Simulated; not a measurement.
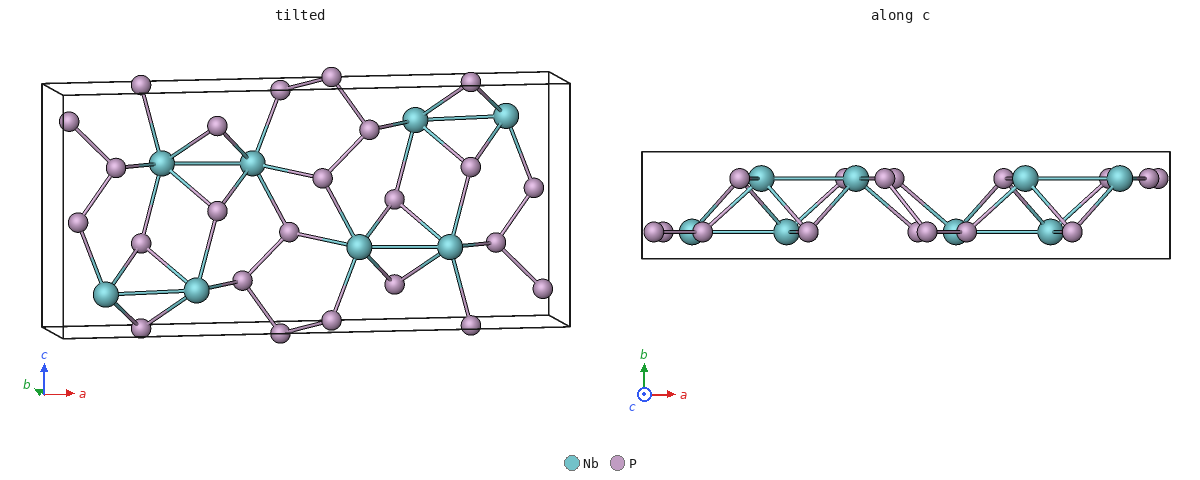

A ball-and-stick rendering, viewed slightly off an axis and along the c axis. One conventional unit cell is framed, with atoms on its boundary repeated.

Bond cut-offs: Nb–Nb up to 3.02 Å, Nb–P up to 3.24 Å, P–P up to 2.48 Å (cut-off distances).

Q: What is the formula unit?

A: Nb2P5. The cell holds 8 Nb, 20 P, counting shared atoms by their share.

Q: What lattice type does the structure have?

A: Primitive orthorhombic.

The structure comes from a structure listed in the Materials Project. Earlier steps of the study, as a rule a relaxation of our own, may have changed the cell and positions, so they can lie some per cent off the listed ones. A calculation with the program used it as input.

At this level of theory the run's own cell isn't at rest (stretched, at -5 GPa and force components up to 0.6 eV/Å), so its distances can differ from those at equilibrium, the more so the softer the solid.

The PBEsol single point behind this (28 atoms in its input) needed 8.1 s of wall time on 4 threads of virtual AMD Turin (Zen 5), with a peak memory of 1.7 GiB. The host was shared with other jobs. The program was a development build.
